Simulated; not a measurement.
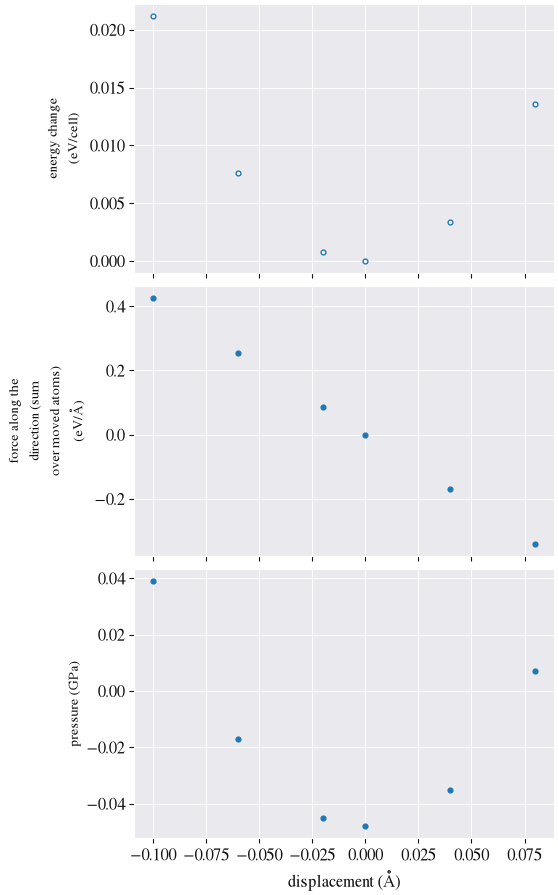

**Figure.** Energy change, force along the direction (sum over moved atoms) and pressure against displacement for Al, space group Im-3m (No. 229).

The energy rises on both sides of the starting structure, which is therefore the lowest of these points. The energy change is 0.0212 eV/cell at displacement −0.10 Å and 0.0136 eV/cell at 0.08 Å; the lowest computed point is at displacement 0.00 Å (0.0000 eV/cell), and no other minimum shows among the points. The force along the direction (sum over moved atoms) falls from 0.4245 eV/Å at displacement −0.10 Å to −0.3394 eV/Å at 0.08 Å, and changes sign near 0.00 Å. The pressure goes from 0.039 GPa at displacement −0.10 Å to 0.007 GPa at 0.08 Å, not monotonically, with a low of −0.048 GPa at 0.00 Å, and changes sign near −0.07 Å and 0.07 Å.

How it was computed, with an electronic-structure code: one atom of a crystal moved along a line, all else fixed, by plane-wave density functional theory with PAW datasets, free energies less that of the undisturbed cell, pressure positive in compression; scalar-relativistic. Level: PBEsol, no spin polarisation.

- wave cutoff: 420 eV
- k mesh: 14×14×14
- occupations: Gaussian
- smearing width: 0.15 eV
- k shift: (0, 0, 0) (mesh steps)
- start: relaxed
- moved atom: 1
- direction: (0, 0, 1) (Cartesian unit vector)

Starting cell:
```xyz
8
Lattice="3.2129 -3.2129 -3.2129 -3.2129 3.2129 -3.2129 3.2129 3.2129 3.2129" Properties=species:S:1:pos:R:3 pbc="T T T"
Al    0.0000    0.0000   -3.2129
Al    1.6064   -1.6064   -1.6064
Al   -1.6064    1.6064   -1.6064
Al    0.0000    0.0000    0.0000
Al    1.6064    1.6064   -1.6064
Al    3.2129    0.0000    0.0000
Al    0.0000    3.2129    0.0000
Al    1.6064    1.6064    1.6064
```

Time and hardware: 6 of the runs behind this (PBEsol single point; inputs of 8 atoms) needed 6.5 to 49 s of wall time each (median 48 s), on 1 to 2 threads of Arm Neoverse V1 or Arm Neoverse V2. Launch command of the longest: `dft run input.yaml --threads 1 --pin off --max-ram 2560MiB --backend cpu --events-out ev --progress --plain --runs-dir out`. The hosts were shared, and the program was a development build.
